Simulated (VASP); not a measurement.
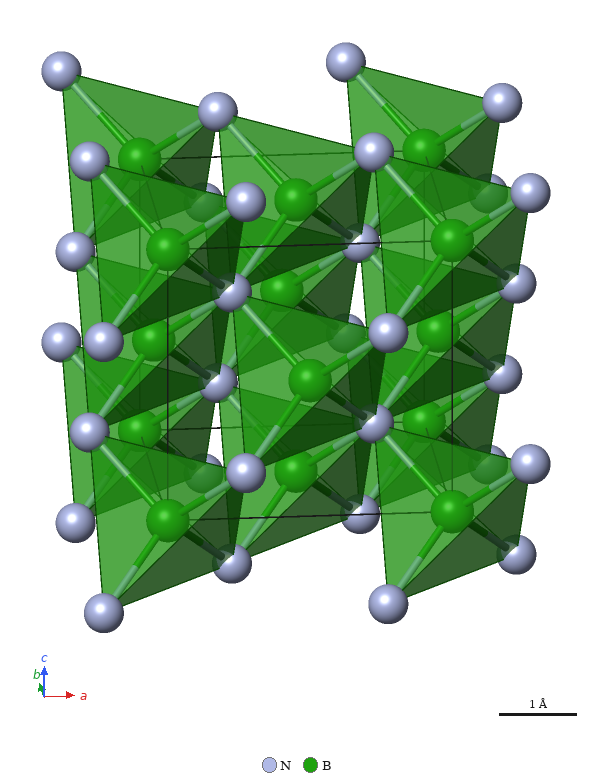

Fig. 1: The structure (polyhedral view of the cell 4 times as large as that of the calculation, set on its symmetry axes, seen at an oblique angle; polyhedra are completed across the faces of the cell).

Optical-spectrum calculation of BN (part 1 of 3)

The run: optical-spectrum calculation of BN (F-43m, 2 atoms in the cell). Method and program: Kohn-Sham DFT of a periodic cell, optB88-vdW, VASP PAW PBE potentials, recommended, release 54, spin-polarised (VASP 6.6.1).

The structure derives from a Materials Project entry. It belongs to a series of runs on one base structure; here: volume scaled by 1.08.

### OSZICAR
```
N       E                     dE             d eps       ncg     rms          rms(c)
DAV:   1     0.371849839197E+02    0.37185E+02   -0.33933E+03 12260   0.203E+02
DAV:   2    -0.152207026115E+02   -0.52406E+02   -0.49646E+02 14640   0.863E+01
DAV:   3    -0.163323476431E+02   -0.11116E+01   -0.11062E+01 14584   0.115E+01
DAV:   4    -0.163329681715E+02   -0.62053E-03   -0.62050E-03 14112   0.263E-01
DAV:   5    -0.163329682661E+02   -0.94617E-07   -0.94740E-07 14216   0.361E-03    0.697E+00
DAV:   6    -0.154840183456E+02    0.84895E+00   -0.31386E+00 14348   0.330E+00    0.313E+00
DAV:   7    -0.154372763219E+02    0.46742E-01   -0.26664E-02 14380   0.604E-01    0.184E+00
DAV:   8    -0.154153838540E+02    0.21892E-01   -0.14498E-02 14008   0.418E-01    0.843E-01
DAV:   9    -0.154251372114E+02   -0.97534E-02   -0.83035E-04 13764   0.107E-01    0.129E-01
DAV:  10    -0.154252226085E+02   -0.85397E-04   -0.14181E-04 13792   0.418E-02    0.660E-02
DAV:  11    -0.154252221232E+02    0.48535E-06   -0.14390E-05 14200   0.155E-02    0.157E-02
DAV:  12    -0.154252231032E+02   -0.98004E-06   -0.19353E-06 13812   0.498E-03    0.895E-03
DAV:  13    -0.154252228967E+02    0.20647E-06   -0.24541E-07 14004   0.225E-03    0.392E-03
DAV:  14    -0.154252228217E+02    0.75056E-07   -0.31332E-08 13832   0.688E-04
   1 F= -.15425223E+02 E0= -.15425223E+02  d E =-.804664E-10  mag=     0.0000
 imaginary and real dielectric function
```

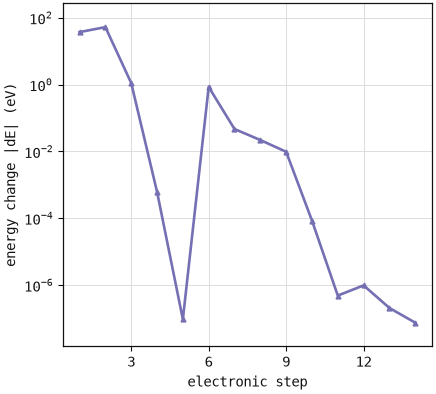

Fig. 2: Convergence of the self-consistent field: energy change |dE| against the electronic step. It takes 14 electronic steps. The density is held fixed in the first few steps, and dE rises again when its update begins.

### Parts of OUTCAR
```
SYSTEM = BN
   PREC = Accurate
   ENCUT = 520
   EDIFF = 1E-7
   ISMEAR = -1
   LREAL = .False.
   LASPH = .True.
   NELM = 80
   ISIF = 2
   ISPIN = 2
   LORBIT = 11
   GGA = BO

 ion  position               nearest neighbor table
   1  0.250  0.250  0.250-   2 1.61   2 1.61   2 1.61   2 1.61
   2  0.000  0.000  0.000-   1 1.61   1 1.61   1 1.61   1 1.61

  LATTYP: Found a face centered cubic cell.
 ALAT       =     3.7202257216

  Lattice vectors:

 A1 = (   0.0000000000,   1.8601128608,   1.8601128608)
 A2 = (   1.8601128608,   0.0000000000,   1.8601128608)
 A3 = (   1.8601128608,   1.8601128608,   0.0000000000)

Analysis of symmetry for initial positions (statically):
=====================================================================
 Subroutine PRICEL returns:
 Original cell was already a primitive cell.

 Routine SETGRP: Setting up the symmetry group for a
 face centered cubic supercell.

 Subroutine GETGRP returns: Found 24 space group operations
 (whereof 24 operations were pure point group operations)
 out of a pool of 48 trial point group operations.

The static configuration has the point symmetry T_d .

Analysis of symmetry for dynamics (positions and initial velocities):
=====================================================================
 Subroutine PRICEL returns:
 Original cell was already a primitive cell.

 Routine SETGRP: Setting up the symmetry group for a
 face centered cubic supercell.

 Subroutine GETGRP returns: Found 24 space group operations
 (whereof 24 operations were pure point group operations)
 out of a pool of 48 trial point group operations.

The dynamic configuration has the point symmetry T_d .

Analysis of structural, dynamic, and magnetic symmetry:
=====================================================================
 Subroutine PRICEL returns:
 Original cell was already a primitive cell.

 Routine SETGRP: Setting up the symmetry group for a
 face centered cubic supercell.

 Subroutine GETGRP returns: Found 24 space group operations
 (whereof 24 operations were pure point group operations)
 out of a pool of 48 trial point group operations.

The overall configuration has the point symmetry T_d .

 Subroutine INISYM returns: Found 24 space group operations
 (whereof 24 operations are pure point group operations),
 and found     1 'primitive' translations

----------------------------------------------------------------------------------------

                                     Primitive cell

  volume of cell :      12.8721

  direct lattice vectors                    reciprocal lattice vectors
     0.000000000  1.860112861  1.860112861    -0.268800894  0.268800894  0.268800894
     1.860112861  0.000000000  1.860112861     0.268800894 -0.268800894  0.268800894
     1.860112861  1.860112861  0.000000000     0.268800894  0.268800894 -0.268800894

  length of vectors
     2.630596835  2.630596835  2.630596835     0.465576806  0.465576806  0.465576806

  position of ions in fractional coordinates (direct lattice)
     0.250000000  0.250000000  0.250000000
     0.000000000  0.000000000  0.000000000

  ion indices of the primitive-cell ions
   primitive index   ion index
                 1           1
                 2           2

----------------------------------------------------------------------------------------

 KPOINTS: regular mesh

Automatic generation of k-mesh.
 Grid dimensions read from file:
 generate k-points for:   13   13   13

 Generating k-lattice:

  Cartesian coordinates                     Fractional coordinates (reciprocal lattice)
    -0.020676992  0.020676992  0.020676992     0.076923077  0.000000000  0.000000000
     0.020676992 -0.020676992  0.020676992     0.000000000  0.076923077  0.000000000
     0.020676992  0.020676992 -0.020676992     0.000000000  0.000000000  0.076923077

  Length of vectors
     0.035813600  0.035813600  0.035813600

  Shift w.r.t. Gamma in fractional coordinates (k-lattice)
     0.000000000  0.000000000  0.000000000

 Subroutine IBZKPT returns following result:
 ===========================================

 Found     84 irreducible k-points:

 Following reciprocal coordinates:
            Coordinates               Weight
  0.000000  0.000000  0.000000      1.000000
  0.076923  0.000000  0.000000      8.000000
  0.153846  0.000000  0.000000      8.000000
  0.230769  0.000000  0.000000      8.000000
  0.307692  0.000000  0.000000      8.000000
  0.384615  0.000000  0.000000      8.000000
  0.461538  0.000000  0.000000      8.000000
  0.076923  0.076923  0.000000      6.000000
  0.153846  0.076923  0.000000     24.000000
  0.230769  0.076923  0.000000     24.000000
  0.307692  0.076923  0.000000     24.000000
  0.384615  0.076923  0.000000     24.000000
  0.461538  0.076923  0.000000     24.000000
 -0.461538  0.076923  0.000000     24.000000
 -0.384615  0.076923  0.000000     24.000000
 -0.307692  0.076923  0.000000     24.000000
 -0.230769  0.076923  0.000000     24.000000
 -0.153846  0.076923  0.000000     24.000000
 -0.076923  0.076923  0.000000     12.000000
  0.153846  0.153846  0.000000      6.000000
  0.230769  0.153846  0.000000     24.000000
  0.307692  0.153846  0.000000     24.000000
  0.384615  0.153846  0.000000     24.000000
  0.461538  0.153846  0.000000     24.000000
 [... further k-points ...]
   k-points           NKPTS =     84   k-points in BZ     NKDIM =     84   number of bands    NBANDS=     36
   number of dos      NEDOS =   2000   number of ions     NIONS =      2
   total plane-waves  NPLWV =   8000
   dimension x,y,z NGX =    20 NGY =   20 NGZ =   20
   dimension x,y,z NGXF=    40 NGYF=   40 NGZF=   40
   ions per type =               1   1
   NGX,Y,Z   is equivalent  to a cutoff of  12.64, 12.64, 12.64 a.u.
   NGXF,Y,Z  is equivalent  to a cutoff of  25.28, 25.28, 25.28 a.u.
 SYSTEM =  BN
   PREC   = accura    normal or accurate (medium, high low for compatibility)
   ISTART =      0    job   : 0-new  1-cont  2-samecut
   ICHARG =      2    charge: 1-file 2-atom 10-const
   ISPIN  =      2    spin polarized calculation?
   LNONCOLLINEAR =      F non collinear calculations
   LSORBIT =      F    spin-orbit coupling
   LASPH  =      T    aspherical Exc in radial PAW
   ENCUT  =  520.0 eV  38.22 Ry    6.18 a.u.   4.89  4.89  4.89*2*pi/ulx,y,z
   NELM   =     80;   NELMIN=  2; NELMDL= -5     # of ELM steps
   EDIFF  = 0.1E-06   stopping-criterion for ELM
   LREAL  =      F    real-space projection
   EDIFFG = 0.1E-05   stopping-criterion for IOM
   NSW    =      0    number of steps for IOM
   IBRION =     -1    ionic relax: 0-MD 1-quasi-New 2-CG
   NFREE  =      0    steps in history (QN), initial steepest desc. (CG)
   ISIF   =      2    stress and relaxation
   ISYM   =      2    0-nonsym 1-usesym 2-fastsym
   POTIM  = 0.5000    time-step for ionic-motion
   TEBEG  =    0.0;   TEEND  =   0.0 temperature during run
   PSTRESS=    0.0 pullay stress
   NELECT =       8.0000    total number of electrons
   NUPDOWN=      -1.0000    fix difference up-down
   EMIN   =  10.00;   EMAX   =-10.00  energy-range for DOS
   EFERMI =   0.00;   METHOD = LEGACY
   ISMEAR =    -1;   SIGMA  =   0.05  broadening in eV -4-tet -1-fermi 0-gaus
   EFERMI_NEDOS =   21; number of points for ismear=-14 and -15
   IALGO  =     38    algorithm
   IMIX   =      4    mixing-type and parameters
     AMIX     =   0.40;   BMIX     =  1.00
     AMIX_MAG =   1.60;   BMIX_MAG =  1.00
  volume/ion in A,a.u.               =       6.44        43.43
  Fermi-wavevector in a.u.,A,eV,Ry     =   1.397083  2.640104 26.556407  1.951841
  Thomas-Fermi vector in A             =   2.520374
   LORBIT       =     11    0 simple, 1 ext, 2 COOP (PROOUT), +10 PAW based schemes
   GGA     = BO    functional components
   LHFCALC =     F    Hartree Fock is set to
   AEXX    =    0.0000 exact exchange contribution
   IVDW_NL    =     1    kernel type
   BPARAM     = 6.3000
   IVDW    =     0    specifies the selected vdW correction
   LEPSILON=     F    determine dielectric tensor
   LRPA    =     F    only Hartree local field effects (RPA)
 spin polarized calculation
  energy-cutoff  :      520.00
  volume of cell :       12.87
 maximum number of plane-waves:       356
   NGX =  9   NGY =  9   NGZ =  9

 number of electron       8.0000003 magnetization      -0.0000055

 number of electron       8.0000003 magnetization       0.0000406

 Free energy of the ion-electron system (eV)
  ---------------------------------------------------
  ext. energy  EPLUGINS =         0.00000000
  ---------------------------------------------------
  free energy    TOTEN  =       -15.42522282 eV

  energy without entropy =      -15.42522282  energy(sigma->0) =      -15.42522282

 E-fermi :   7.1122     XC(G=0): -12.3647     alpha+bet :-15.3724

 val. band max:        6.2226875173   @ k =   0.0000   0.0000   0.0000
 cond. band min:      10.8680224335   @ k =   0.4615   0.4615   0.0000
 fundamental gap:      4.6453349162
 Fermi energy:         7.1122334705

 spin component 1

 k-point     1 :       0.0000    0.0000    0.0000
  band No.  band energies     occupation
      1     -12.9254      1.00000
      2       6.2227      1.00000
      3       6.2227      1.00000
      4       6.2227      1.00000
      5      14.7107      0.00000
      6      14.7107      0.00000
      7      14.7107      0.00000
      8      15.3888      0.00000
      9      29.5552      0.00000
     10      33.1513      0.00000
     11      33.1513      0.00000
     12      33.7551      0.00000
     13      33.7551      0.00000
     14      33.7551      0.00000
     15      40.4856      0.00000
     16      50.3635      0.00000

 k-point     2 :       0.0769    0.0000    0.0000
  band No.  band energies     occupation
      1     -12.7921      1.00000
      2       5.4932      1.00000
      3       6.0838      1.00000
      4       6.0838      1.00000
      5      14.7731      0.00000
      6      14.9221      0.00000
      7      14.9221      0.00000
      8      15.9383      0.00000
      9      29.5153      0.00000
     10      31.2541      0.00000
     11      31.2541      0.00000
     12      33.3384      0.00000
     13      36.2368      0.00000
     14      36.2368      0.00000
     15      41.6389      0.00000
     16      49.9015      0.00000

 k-point     3 :       0.1538    0.0000    0.0000
  band No.  band energies     occupation
      1     -12.3967      1.00000
      2       3.7659      1.00000
      3       5.7341      1.00000
      4       5.7341      1.00000
      5      14.9003      0.00000
      6      15.4378      0.00000
      7      15.4378      0.00000
      8      17.1739      0.00000
      9      29.2967      0.00000
     10      29.8024      0.00000
     11      29.8024      0.00000
     12      32.7875      0.00000
     13      39.4623      0.00000
     14      39.4623      0.00000
     15      44.4101      0.00000
     16      48.9079      0.00000

 k-point     4 :       0.2308    0.0000    0.0000
  band No.  band energies     occupation
      1     -11.7572      1.00000
      2       1.6786      1.00000
      3       5.3077      1.00000
      4       5.3077      1.00000
      5      15.0608      0.00000
      6      15.9935      0.00000
      7      15.9935      0.00000
      8      18.4770      0.00000
      9      28.8867      0.00000
     10      29.2163      0.00000
     11      29.2163      0.00000
     12      32.5758      0.00000
     13      42.9488      0.00000
     14      42.9488      0.00000
     15      47.5298      0.00000
     16      47.8120      0.00000

 k-point     5 :       0.3077    0.0000    0.0000
  band No.  band energies     occupation
      1     -10.9161      1.00000
      2      -0.4026      1.00000
      3       4.9163      1.00000
      4       4.9163      1.00000
      5      15.2194      0.00000
      6      16.3661      0.00000
      7      16.3661      0.00000
      8      19.5480      0.00000
      9      28.5565      0.00000
     10      29.5657      0.00000
     11      29.5657      0.00000
     12      32.3623      0.00000
     13      44.3374      0.00000
     14      44.3374      0.00000
     15      47.8945      0.00000
     16      48.0507      0.00000

 [... the levels of 18 k-points are left out ...]

 k-point    24 :       0.4615    0.1538    0.0000
  band No.  band energies     occupation
      1      -9.3197      1.00000
      2      -2.3130      1.00000
      3       3.2139      1.00000
      4       3.6644      1.00000
      5      14.8057      0.00000
      6      17.4369      0.00000
      7      18.1349      0.00000
      8      20.0320      0.00000
      9      26.1990      0.00000
     10      30.9058      0.00000
     11      33.1099      0.00000
     12      33.8899      0.00000
     13      40.6851      0.00000
     14      44.9082      0.00000
     15      48.1920      0.00000
     16      50.6903      0.00000

 [... further k-points ...]

 spin component 2

 k-point     1 :       0.0000    0.0000    0.0000
  band No.  band energies     occupation
      1     -12.9254      1.00000
      2       6.2227      1.00000
      3       6.2227      1.00000
      4       6.2227      1.00000
      5      14.7108      0.00000
      6      14.7108      0.00000
      7      14.7108      0.00000
      8      15.3888      0.00000
      9      29.5551      0.00000
     10      33.1514      0.00000
     11      33.1514      0.00000
     12      33.7551      0.00000
     13      33.7551      0.00000
     14      33.7551      0.00000
     15      40.4856      0.00000
     16      50.3635      0.00000

 k-point     2 :       0.0769    0.0000    0.0000
  band No.  band energies     occupation
      1     -12.7920      1.00000
      2       5.4932      1.00000
      3       6.0838      1.00000
      4       6.0838      1.00000
      5      14.7731      0.00000
      6      14.9221      0.00000
      7      14.9221      0.00000
      8      15.9384      0.00000
      9      29.5152      0.00000
     10      31.2542      0.00000
     11      31.2542      0.00000
     12      33.3385      0.00000
     13      36.2368      0.00000
     14      36.2368      0.00000
     15      41.6388      0.00000
     16      49.9015      0.00000

 k-point     3 :       0.1538    0.0000    0.0000
  band No.  band energies     occupation
      1     -12.3967      1.00000
      2       3.7659      1.00000
      3       5.7341      1.00000
      4       5.7341      1.00000
      5      14.9004      0.00000
      6      15.4378      0.00000
      7      15.4378      0.00000
      8      17.1740      0.00000
      9      29.2967      0.00000
     10      29.8025      0.00000
     11      29.8025      0.00000
     12      32.7875      0.00000
     13      39.4624      0.00000
     14      39.4624      0.00000
     15      44.4101      0.00000
     16      48.9079      0.00000

 k-point     4 :       0.2308    0.0000    0.0000
  band No.  band energies     occupation
      1     -11.7572      1.00000
      2       1.6786      1.00000
      3       5.3077      1.00000
      4       5.3077      1.00000
      5      15.0608      0.00000
      6      15.9936      0.00000
      7      15.9936      0.00000
      8      18.4770      0.00000
      9      28.8867      0.00000
     10      29.2164      0.00000
     11      29.2164      0.00000
     12      32.5758      0.00000
     13      42.9488      0.00000
     14      42.9488      0.00000
     15      47.5298      0.00000
     16      47.8120      0.00000

 k-point     5 :       0.3077    0.0000    0.0000
  band No.  band energies     occupation
      1     -10.9161      1.00000
      2      -0.4026      1.00000
      3       4.9163      1.00000
      4       4.9163      1.00000
      5      15.2194      0.00000
      6      16.3662      0.00000
      7      16.3662      0.00000
      8      19.5480      0.00000
      9      28.5565      0.00000
     10      29.5658      0.00000
     11      29.5658      0.00000
     12      32.3622      0.00000
     13      44.3375      0.00000
     14      44.3375      0.00000
     15      47.8945      0.00000
     16      48.0507      0.00000

 [... the levels of 18 k-points are left out ...]

 k-point    24 :       0.4615    0.1538    0.0000
  band No.  band energies     occupation
      1      -9.3196      1.00000
      2      -2.3129      1.00000
      3       3.2139      1.00000
      4       3.6644      1.00000
      5      14.8057      0.00000
      6      17.4369      0.00000
      7      18.1349      0.00000
      8      20.0321      0.00000
      9      26.1990      0.00000
     10      30.9058      0.00000
     11      33.1099      0.00000
     12      33.8899      0.00000
     13      40.6852      0.00000
     14      44.9082      0.00000
     15      48.1920      0.00000
     16      50.6904      0.00000

 [... further k-points ...]

 [bands above 16 left out]
```

Command: `mpirun -np 1 vasp_std > vasp.out`.
